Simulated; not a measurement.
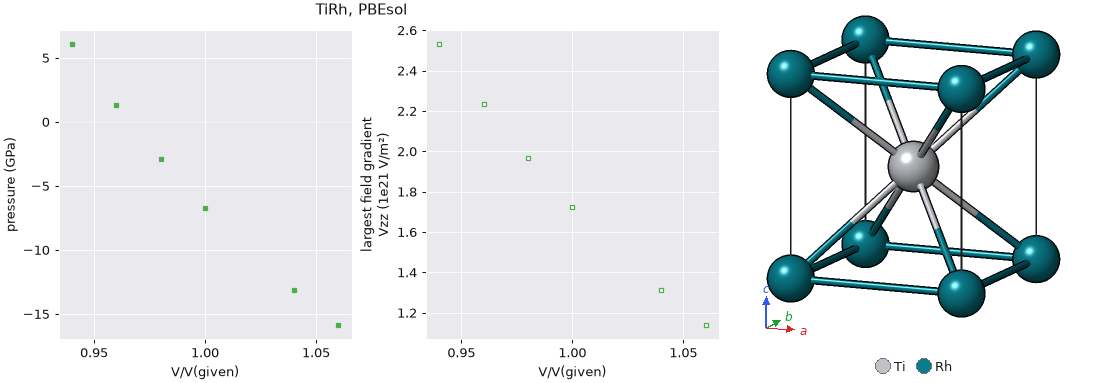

The plot gives the computed pressure and largest field gradient Vzz against V/V(given) for TiRh, space group P4/mmm (No. 123). The conventional cell is drawn beside the plot.

Cell as given: a = 2.988 Å, b = 2.988 Å, c = 3.350 Å, α = 90.00°, β = 90.00°, γ = 90.00°; 2 atoms.

Computed with an electronic-structure code: periodic Kohn-Sham DFT of a crystal at fixed atoms, scaled to the stated factor times the given cell; pressure positive in compression. Level: PBEsol.

```json
{"setting": "method", "value": "all-electron PAW"}
{"setting": "relativity", "value": "scalar"}
{"setting": "k mesh", "value": "11×11×10"}
{"setting": "occupations", "value": "Fermi–Dirac"}
{"setting": "smearing width", "value": "0.05 eV"}
{"setting": "nucleus", "value": "Gaussian"}
```

V(given) is 14.95 Å³/atom.

The points at V/V(given) 0.99, 1.01 and 1.02 are left out of the plot. What values does the calculation give there?

```
V/V(given)  pressure (GPa)  largest field gradient Vzz (1e21 V/m²)
      0.99            -4.9                                   1.843
      1.01            -8.5                                   1.612
      1.02           -10.1                                   1.506
```

Note: field gradient without spin-orbit coupling on heavy atoms; no gap: field gradients move with the k mesh; the atomic fractions, and in a volume scan the shape, are frozen while scaling, which makes layered, chain and framework solids too stiff.

Run times: 8 timed runs behind this (inputs of 2 atoms) took 7.7 to 12 s of wall time each (median 8.3 s), on one thread of Intel Xeon 6975P-C (Granite Rapids). Launch command: `dft run input.yaml --threads 1 --pin off --max-ram 3072MiB --backend cpu --events-out ev --progress --plain --runs-dir out`. The hosts were shared with other jobs. The program was a development build.
